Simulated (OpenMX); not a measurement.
**Cu3N: 7 runs along one coordinate**

System: Cu3N (Pm-3m, 4 atoms in the cell).
Method: Kohn-Sham DFT of a periodic cell, PBE, OpenMX 2013 PBE set, no spin polarisation (OpenMX 3.8.5).

The 7 runs differ only in the geometry, by an even scaling of the cell at fixed fractional positions. The structure derives from an entry of the Crystallography Open Database.

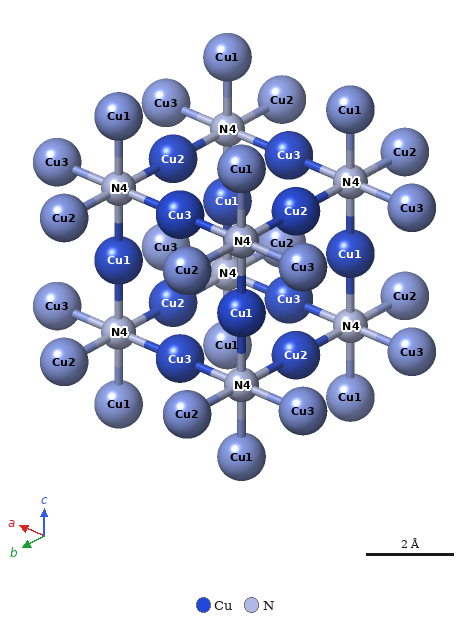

Figure 1. The structure of run 4 (ball-and-stick view of the cell of the calculation, seen at an oblique angle; neighbours outside the cell are drawn fainter; atoms are numbered from 1 in the order of the input).

### Input of run 4
```
System.CurrrentDirectory             ./
System.Name                          Cu3N
DATA.PATH                            ./DFT_DATA13
level.of.stdout                      1
level.of.fileout                     0
Species.Number                       2
<Definition.of.Atomic.Species
  Cu  Cu6.0H-s3p2d2          Cu_PBE13H
  N   N6.0-s2p2d1            N_PBE13
Definition.of.Atomic.Species>

Atoms.Number                         4
Atoms.SpeciesAndCoordinates.Unit     FRAC
<Atoms.SpeciesAndCoordinates
    1  Cu    0.0000000000    0.0000000000    0.5000000000   9.500  9.500
    2  Cu    0.0000000000    0.5000000000    0.0000000000   9.500  9.500
    3  Cu    0.5000000000    0.0000000000    0.0000000000   9.500  9.500
    4  N     0.0000000000    0.0000000000    0.0000000000   2.500  2.500
Atoms.SpeciesAndCoordinates>

Atoms.UnitVectors.Unit               Ang
<Atoms.UnitVectors
     3.8070000000    0.0000000000    0.0000000000
     0.0000000000    3.8070000000    0.0000000000
     0.0000000000    0.0000000000    3.8070000000
Atoms.UnitVectors>

scf.XcType                           GGA-PBE
scf.SpinPolarization                 off
scf.ElectronicTemperature            580.226
scf.energycutoff                     500.0
scf.maxIter                          100
scf.EigenvalueSolver                 band
scf.Kgrid                            7 7 7
scf.Mixing.Type                      rmm-diisk
scf.Init.Mixing.Weight               0.05
scf.Min.Mixing.Weight                0.001
scf.Max.Mixing.Weight                0.3
scf.Mixing.History                   25
scf.Mixing.StartPulay                8
scf.criterion                        1.0e-8
scf.stress.tensor                    on
MD.Type                              nomd
```

Command:
```bash
openmx Cu3N.dat -nt 1 > Cu3N.std
```

Run 6 has the same physical settings and fractional positions; its lattice vectors (Å) are:
```
   3.857098    0.000000    0.000000
   0.000000    3.857098    0.000000
   0.000000    0.000000    3.857098
```

### Results, with one run withheld

```tsv
run	volume per atom (Å³)	free energy per atom, from the lowest run given (meV)	gap on the mesh (eV)
1	12.966	57.70	0.96
2	13.242	35.54	0.99
3	13.518	19.62	1.03
4	13.794	8.36	1.07
5	14.070	1.33	1.11
6	14.346	?	?
7	14.622	0.00	1.06
```

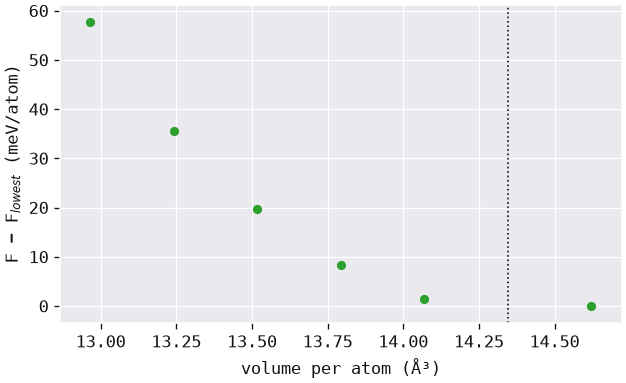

Figure 2. Free energy per atom of the runs given; the dotted line marks run 6.

What should run 6 give?

A cubic polynomial in V^(−2/3) (the Birch–Murnaghan form), fitted to the 6 runs given, misses them by at most 0.22 meV per atom. With x = V^(−2/3) − 0.17479 Å⁻², it reads F = 12.118 + 4574.6 x + 3.9488e+05 x² + 2.8822e+05 x³ (meV per atom). At run 6 it gives −1.12 meV per atom, and the run itself gives −0.98. The fit has its minimum at 14.399 Å³ per atom, where V d²F/dV² gives 110 GPa: the bulk modulus at this level, since symmetry fixes the shape and the positions. The gap on the mesh lies between 0.96 eV (run 1) and 1.12 eV (run 6); run 6 has 1.12 eV. These are gaps of this functional on this mesh, which can miss the band edges; they aren't the measured gap.

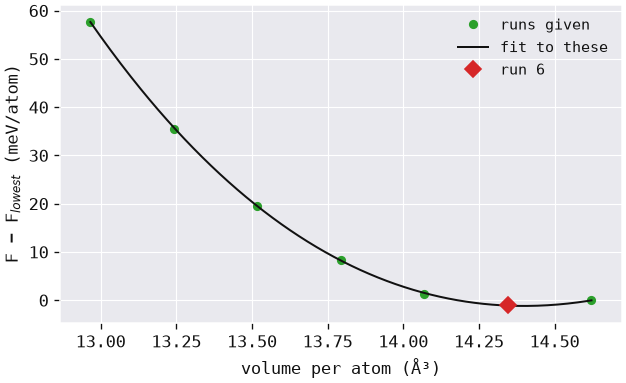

Figure 3. The fit and the withheld run.

### Some lines of the output (run 6)
```
[...]
  Cell_Volume =    387.238453516814 (Bohr^3)
        Total energy (Hartree) at MD = 1
   kloop=0
   kloop=1
   kloop=171
```

Notes: With a small basis of atomic orbitals these values can differ much from converged plane-wave results.

Timing: 7 timed runs behind this (PBE single point; inputs of 4 atoms) took 98 s to 1.9 min of wall time each (median 1.8 min), on one thread of Arm Neoverse V2. The hosts were shared with other jobs.
